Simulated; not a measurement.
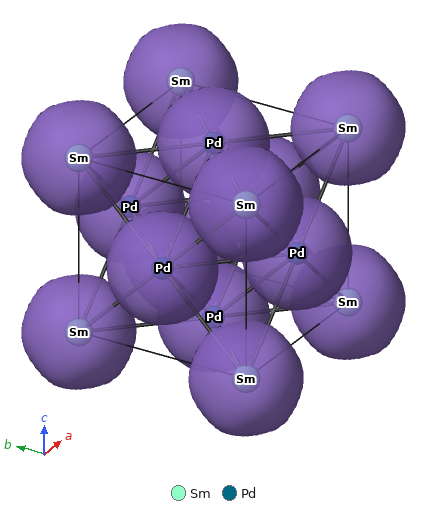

Figure 1: SmPd3. Isosurface of the valence electron density at 0.4 e/Å³ (purple), seen at an oblique angle. Sticks mark near contacts.

Space group Pm-3m; computed pressure about 11 GPa in this cell; computed without spin polarisation; the SCF solution may not be the lowest one; no Hubbard U on the f states and no spin–orbit coupling.

The calculation used DFT, PBE, PAW with the program's default frozen-core files, scalar-relativistic.

Core electrons are frozen (PAW), and the valence fields are smoothed inside the atomic spheres.

What does this surface tell about the bonding?

At this value the density breaks into separate islands; it holds about 85 % of the electrons treated as valence (semicore included). It bridges none of the near contacts. It is pinched off along the sampled Sm–Pd (2.85 Å) and Pd–Pd (2.85 Å) contacts. On the grid the lowest density along these lines, outside the cores, is 0.27 e/Å³ (Sm–Pd, 2.85 Å) and 0.27 e/Å³ (Pd–Pd, 2.85 Å).

Cost: the run behind this (4 atoms in its input) took 8.5 s of wall time on 2 threads of Intel Xeon Platinum 8488C (Sapphire Rapids), with a peak memory of 0.47 GiB. The host was shared, so the time is rough. The program was a development build.
